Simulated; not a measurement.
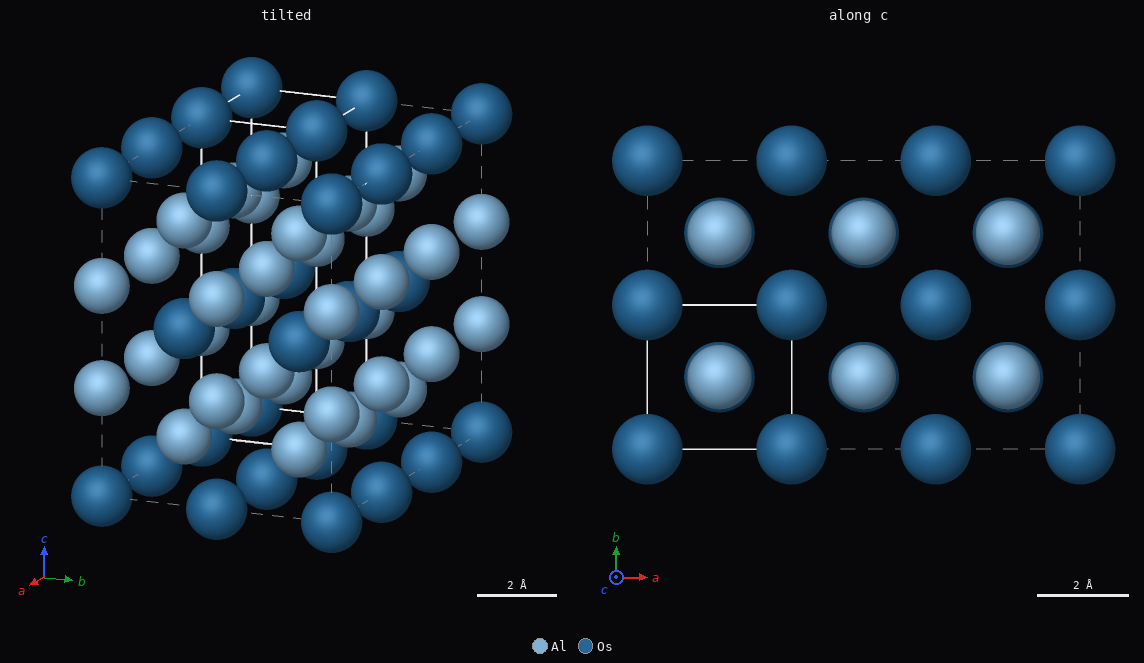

View slightly off an axis and along the c axis, drawn as a spheres-only model. The solid frame is a single conventional unit cell within a 3×2×1 block.

Al$_{2}$Os, space group I4/mmm (No. 139), a = 3.19 Å, b = 3.19 Å, c = 8.40 Å, α = 90.00°, β = 90.00°, γ = 90.00°.

The calculation used DFT, PBE, plane waves, PAW, with E_cut = 420 eV, k-points about 0.23 Å⁻¹ apart, Fermi-Dirac smearing of 0.02 eV, no spin polarisation.

Predict the gap.

A semiconductor at this level, with a gap of 0.28 eV, indirect; the smallest direct gap is 1.17 eV.

How far is the cell from zero pressure?

The computed pressure is -2.5 GPa (stretched: it would shrink).

Origin of the cell: a structure listed in the Materials Project. The cell was then strained or its atoms displaced on purpose. The program was used for an electronic-structure calculation on it.

Timing: the PBE single point behind this (3 atoms in its input) took 1.7 s (wall time) on 4 threads of Arm Neoverse V1, with a peak memory of 0.39 GiB. The host was shared, so the time is rough. The program was a development build.
